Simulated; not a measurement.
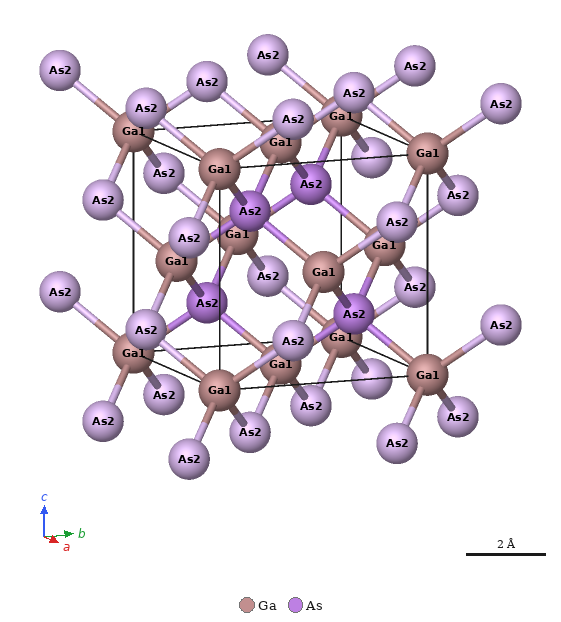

The structure of the first run (ball-and-stick view of the cell 4 times as large as that of the calculation, set on its symmetry axes, seen slightly off an axis; neighbours outside the cell are drawn fainter; atoms are numbered from 1 in the order of the input).

**GaAs: a changed input and its effect**

System: GaAs (F-43m, 2 atoms in the cell).
Method of the first run: DFT PBEsol, scalar-relativistic, plane waves, PAW, no spin polarisation.

The structure derives from a Materials Project entry. Text and figures count atoms from 1; the logs count them from 0 in places.

**The input, the first run**
```yaml
crystal:
  lattice:
    - [0.0, 2.87509105, 2.87509105]
    - [2.87509105, 0.0, 2.87509105]
    - [2.87509105, 2.87509105, 0.0]
  atoms:
    - { symbol: Ga, position: [0.0, 0.0, 0.0] }
    - { symbol: As, position: [0.75, 0.75, 0.75] }
basis:
  ecutwfc: 420
kpoints:
  mp_grid: { grid: [10, 10, 10] }
hamiltonian:
  xc: pbesol
scf:
  occupations: { method: gaussian, width: 0.01 }
output:
  forces: true
  stress: true
  eigenvalues: true
relax:
  adjacent_minimum: "off"
  f_tol: 0.005
  max_steps: 80
  cell: { stress_tol: 0.05 }
```

Command:
```bash
dft run input.yaml --threads 4 --pin off --max-ram 8192MiB --backend cpu --events-out ev --progress --plain --runs-dir out
```

Hardware: 4 threads of Arm Neoverse V2, 24 GiB of memory available, shared host.

**Output, shortened to warnings, some set-up lines, iterations and results (the first run)**
```
Basis set: ecut = 420 eV, 941 PW (Γ), exchange–correlation on 60×60×60 points (8 copies of the dense FFT grid, shifted against one another)
Symmetry: 24 space group operations
k-points: 47 of 1000 (time reversal used)
Initial density: superposition of atomic densities (neutral atoms: chi_scale 0, normalization atom), corrected by the library's trained network
[...]
SCF iter   1: F=—  HF=-8556.840424 eV  |F-HF|=—  |Δ(HF+E_count)|=         —  Δρ=3.40e-3  dr2=9.11e-3  ethr=1.77e-3  ⟨swp⟩=6.0  Hψ=3938  notcnv=0
SCF iter   2: F=—  HF=-8556.837268 eV  |F-HF|=—  |Δ(HF+E_count)|=   3.16e-3  Δρ=1.15e-3  dr2=6.42e-4  ethr=3.25e-5  ⟨swp⟩=2.3  Hψ=1638  notcnv=0
SCF iter   3: F=—  HF=-8556.837310 eV  |F-HF|=—  |Δ(HF+E_count)|=   4.17e-5  Δρ=4.42e-4  dr2=1.04e-4  ethr=2.29e-6  ⟨swp⟩=2.0  Hψ=1469  notcnv=0
SCF iter   4: F=—  HF=-8556.837318 eV  |F-HF|=—  |Δ(HF+E_count)|=   7.45e-6  Δρ=2.07e-4  dr2=1.31e-5  ethr=3.72e-7  ⟨swp⟩=2.0  Hψ=1446  notcnv=0
SCF iter   5: F=—  HF=-8556.837326 eV  |F-HF|=—  |Δ(HF+E_count)|=   8.68e-6  Δρ=3.98e-5  dr2=4.46e-7  ethr=4.69e-8  ⟨swp⟩=2.0  Hψ=1269  notcnv=0
[... 19 lines ...]
SCF iter   4: F=—  HF=-8556.858911 eV  |F-HF|=—  |Δ(HF+E_count)|=   2.25e-8  Δρ=2.39e-6  dr2=1.91e-9  ethr=5.80e-11  ⟨swp⟩=2.0  Hψ=1269  notcnv=0
SCF iter   5: F=—  HF=-8556.858911 eV  |F-HF|=—  |Δ(HF+E_count)|=  4.24e-10  Δρ=6.16e-7  dr2=1.14e-10  ethr=6.81e-12  ⟨swp⟩=2.0  Hψ=1504  notcnv=0
SCF iter   6: F=-8556.858911 eV  HF=-8556.858911 eV  |F-HF|=0.00e0  |Δ(HF+E_count)|=  2.36e-11  Δρ=7.31e-8  dr2=1.31e-12  ethr=1.00e-12  ⟨swp⟩=5.0  Hψ=3594  notcnv=0
SCF 4 converged in 6 iterations: F = -8556.858911 eV  dr2 = 1.31e-12
relax step   4: F+E_penalty+E_count = -8556.85891084 eV  Δ(F+E_penalty+E_count) = +3.950e-4 eV  max|allowed force component| = 3.296e-17 eV/Å  Δτ_max = 0.0000 Å  P = +0.040 …
basis re-selected at this cell: Δ(F+E_penalty+E_count) = +3.950e-4 eV, ΔP = -0.001 GPa vs the last step (what re-selecting the basis moved, of the pressure what is left beyond the Pulay correction that the steps carried, after the strain that the cell walked since its last selection, with what the …
SCF converged after 6 iterations
Free energy (F): -8556.858911 eV
Harris-Foulkes:  -8556.858911 eV  (|F-HF|=0.00e0)
Internal energy: -8556.858911 eV  (E = F + TS)
E sigma→0 (E₀):  -8556.858911 eV
Fermi energy:    8.231645 eV
--- Per-component energies (eV) ---
  E_band       = -316.977091
  E_kinetic    = 219.360311
  E_local      = -3922.110595  (includes V_loc(G=0)·N_el)
  E_nonlocal   = -242.304892
  E_hartree    = 1973.019011
  E_xc         = -147.231758
  E_vxc        = -137.416392  (∫ρ·V_xc dr)
  E_paw        = -3742.720979  (= ΣΔE_a)
  E_vpaw       = -180.543370  (= ΣTr[D̂ρ^β])
  E_aug_tail   = -0.000137  (compensation charges beyond the density's cutoff)
  E_ewald      = -2696.699279
  E_core_change = 1.829407  (= ΣΔE_core)
  E_smearing   = -0.000000  (= −TS)
  E_closure    = -0.000000  (closes the sum)
  Σ components = -8556.858911   (vs F -8556.858911, Δ=0.00e0)
--- Forces (eV/Å), atoms counted from 1 ---
  atom   1  Ga    -0.00000000    -0.00000000     0.00000000
  atom   2  As     0.00000000     0.00000000    -0.00000000
  max |Σ_I F_I| component: 6.36e-17 eV/Å
--- Stress (GPa, compression-positive) ---
        0.040418      -0.000000       0.000000
       -0.000000       0.040418       0.000000
       -0.000000       0.000000       0.040418
  P = ⅓ Tr σ = 0.0404 GPa (0.404 kbar)
--- Relaxed structure (3 steps of the walk, 3 accepted, 1 SCFs on fresh bases) ---
  F+E_penalty+E_count = -8556.85891084 eV   max|allowed force component| = 3.296e-17 eV/Å   (the final SCF, on the basis selected at the relaxed cell)
  cell:  # Å, volume = 45.2812 Å³
    - [-7.388289447698606e-34, 2.8289764091312137, 2.8289764091312137]
    - [2.8289764091312137, 5.5794323760206705e-33, 2.8289764091312137]
    - [2.8289764091312137, 2.8289764091312137, 5.299186914211414e-33]
  atoms:
[...]
```

The input of the second run differs as follows (lines with − go, lines with + come):
```diff
-    - { symbol: Ga, position: [0.0, 0.0, 0.0] }
-    - { symbol: As, position: [0.75, 0.75, 0.75] }
+    - { symbol: Ga, position: [0.0, 0.0, 0.0], spin: 4.0 }
+    - { symbol: As, position: [0.75, 0.75, 0.75], spin: -1.0 }
-  ecutwfc: 420
+  ecutwfc: "700 eV"
+  mixing: { algorithm: msr1, beta: 0.05, ndim: 4 }
+magnetization:
+  spin_polarized: true
```

What does this change do to the results?

With the same functional and potentials, the second run lies 1.1 meV per atom lower (other lines of the input change too). With spin allowed, the absolute moment of the cell comes to 0.00 μB. The SCF takes 48 iterations over all geometry steps against 21. On the same kind of shared host the second run took about 7.1 times as long. The two runs start from different initial densities, which also moves the count.

**Output, shortened to warnings, some set-up lines, iterations and results (the second run)**
```
WARN: the starting moments were not kept: the SCF closed with an absolute magnetisation of 1.0e-6 μB, where they sum to 5 μB in size (2 sites). That is at most 0.1 of that sum. Measured as dr2_m measures the in/out step, that magnetisation stands 1.1e-13 eV from none, at or under the dr2_threshold of 1.0e-7 eV: it is no larger than a step whose dr2_m would equal this threshold. The system may …
Basis set: ecut = 700 eV, 1989 PW (Γ), exchange–correlation on 72×72×72 points (8 copies of the dense FFT grid, shifted against one another)
Symmetry: 24 space group operations
k-points: 47 of 1000 (time reversal used)
Initial density: superposition of atomic densities (chi_scale 0.1, normalization cell)
[...]
SCF iter   1: F=—  HF=-8554.021112 eV  |F-HF|=—  |Δ(HF+E_count)|=         —  Δρ=2.77e-1 (↑2.77e-1 ↓2.77e-1)  dr2=6.23e-1  dr2_m=3.32e1  M=0.002 μB ∫|m|=0.337 μB  β_m=0.05  …
SCF iter   2: F=—  HF=-8554.278982 eV  |F-HF|=—  |Δ(HF+E_count)|=   2.58e-1  Δρ=2.63e-1 (↑2.63e-1 ↓2.63e-1)  dr2=5.53e-1  dr2_m=3.00e1  M=0.002 μB ∫|m|=0.324 μB  β_m=0.05  …
SCF iter   3: F=—  HF=-8554.425778 eV  |F-HF|=—  |Δ(HF+E_count)|=   1.47e-1  Δρ=2.54e-1 (↑2.46e-1 ↓2.54e-1)  dr2=5.55e-2  dr2_m=2.72e1  M=0.002 μB ∫|m|=0.312 μB  β_m=0.05  …
SCF iter   4: F=—  HF=-8554.650551 eV  |F-HF|=—  |Δ(HF+E_count)|=   2.25e-1  Δρ=2.41e-1 (↑2.34e-1 ↓2.41e-1)  dr2=4.87e-2  dr2_m=2.45e1  M=0.002 μB ∫|m|=0.300 μB  β_m=0.05  …
SCF iter   5: F=—  HF=-8554.852510 eV  |F-HF|=—  |Δ(HF+E_count)|=   2.02e-1  Δρ=2.27e-1 (↑2.27e-1 ↓2.24e-1)  dr2=4.35e-3  dr2_m=2.21e1  M=0.002 μB ∫|m|=0.285 μB  β_m=0.05  …
[... 46 lines ...]
SCF iter   4: F=—  HF=-8556.861099 eV  |F-HF|=—  |Δ(HF+E_count)|=   1.57e-8  Δρ=6.51e-7 (↑6.48e-7 ↓6.51e-7)  dr2=2.22e-10  dr2_m=5.49e-15  M=0.000 μB ∫|m|=0.000 μB  β_m=0.49  …
SCF iter   5: F=—  HF=-8556.861099 eV  |F-HF|=—  |Δ(HF+E_count)|=  5.09e-11  Δρ=2.79e-7 (↑2.77e-7 ↓2.79e-7)  dr2=7.30e-11  dr2_m=9.89e-16  M=0.000 μB ∫|m|=0.000 μB  β_m=0.51  …
SCF iter   6: F=-8556.861099 eV  HF=-8556.861099 eV  |F-HF|=1.82e-12  |Δ(HF+E_count)|=  8.19e-11  Δρ=8.48e-8 (↑8.48e-8 ↓8.45e-8)  dr2=5.67e-12  dr2_m=2.98e-16  M=0.000 μB …
SCF 4 converged in 6 iterations: F = -8556.861099 eV  dr2 = 5.67e-12
relax step   4: F+E_penalty+E_count = -8556.86109906 eV  Δ(F+E_penalty+E_count) = +1.622e-5 eV  max|allowed force component| = 1.764e-17 eV/Å  Δτ_max = 0.0000 Å  P = +0.041 …
basis re-selected at this cell: Δ(F+E_penalty+E_count) = +1.622e-5 eV, ΔP = -0.000 GPa vs the last step (what re-selecting the basis moved, of the pressure what is left beyond the Pulay correction that the steps carried, after the strain that the cell walked since its last selection, with what the …
SCF converged after 6 iterations
Magnetization: 0.0000 μB (14.0000 up, 14.0000 down)
Absolute magnetization: 0.0000 μB (∫|ρ↑−ρ↓|, with the PAW one-centre terms)
Spin contamination: 0.0000 ħ² per cell (⟨S²⟩ above its minimum at these occupations)
Per-site moments (μB) at R_I (Å): [(-2.6858930256507375e-9, 1.0106148808358293), (5.0884331974056305e-9, 1.0106148808358293)]
Free energy (F): -8556.861099 eV
Harris-Foulkes:  -8556.861099 eV  (|F-HF|=1.82e-12)
Internal energy: -8556.861099 eV  (E = F + TS)
E sigma→0 (E₀):  -8556.861099 eV
Fermi energy:    8.231104 eV
--- Per-component energies (eV) ---
  E_band       = -317.055344
  E_kinetic    = 219.288526
  E_local      = -3922.333726  (includes V_loc(G=0)·N_el)
  E_nonlocal   = -241.982024
  E_hartree    = 1973.228680
  E_xc         = -147.213624
  E_vxc        = -137.392949  (∫ρ·V_xc dr)
  E_paw        = -3742.990095  (= ΣΔE_a)
  E_vpaw       = -181.092421  (= ΣTr[D̂ρ^β])
  E_aug_tail   = -0.000005  (compensation charges beyond the density's cutoff)
  E_ewald      = -2696.688237
  E_core_change = 1.829407  (= ΣΔE_core)
  E_smearing   = -0.000000  (= −TS)
  E_closure    = 0.000000  (closes the sum)
  Σ components = -8556.861099   (vs F -8556.861099, Δ=0.00e0)
--- Forces (eV/Å), atoms counted from 1 ---
  atom   1  Ga     0.00000000     0.00000000     0.00000000
  atom   2  As     0.00000000     0.00000000     0.00000000
  max |Σ_I F_I| component: 3.87e-17 eV/Å
--- Stress (GPa, compression-positive) ---
        0.041047      -0.000000      -0.000000
       -0.000000       0.041047       0.000000
       -0.000000       0.000000       0.041047
  P = ⅓ Tr σ = 0.0410 GPa (0.410 kbar)
--- Relaxed structure (3 steps of the walk, 3 accepted, 1 SCFs on fresh bases) ---
  F+E_penalty+E_count = -8556.86109906 eV   max|allowed force component| = 1.764e-17 eV/Å   (the final SCF, on the basis selected at the relaxed cell)
  cell:  # Å, volume = 45.2818 Å³
    - [-1.2738430082239153e-35, 2.8289879927156734, 2.8289879927156734]
[...]
```

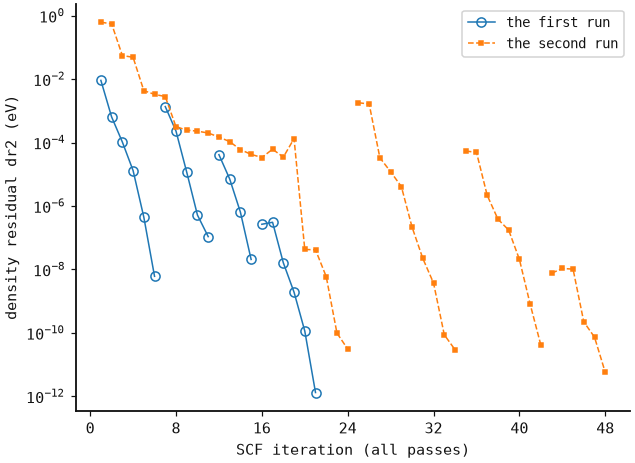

Convergence of the two runs: density residual dr2 against the SCF iteration. A break in a curve parts two SCF passes. The first run takes 21 iterations in all, and the second run takes 48.

**The two runs side by side**

| quantity | the first run | the second run |
| --- | --- | --- |
| outcome | converged | converged |
| free energy per atom (eV) | −4278.4295 | −4278.4305 |
| gap on the mesh (eV) | 0.43 | 0.43 |
| pressure (GPa) | 0.04 | 0.04 |
| largest force (eV/Å) | 0.000 | 0.000 |
| SCF iterations | 21 | 48 |
| irreducible k-points | 47 | 47 |
| net moment of the cell (μB) | – | 0.00 |
| absolute moment of the cell (μB) | – | 0.00 |
| wall time (shared host) | 4.7 s | 33 s |

For the second run: Warnings: some starting moments were not kept.
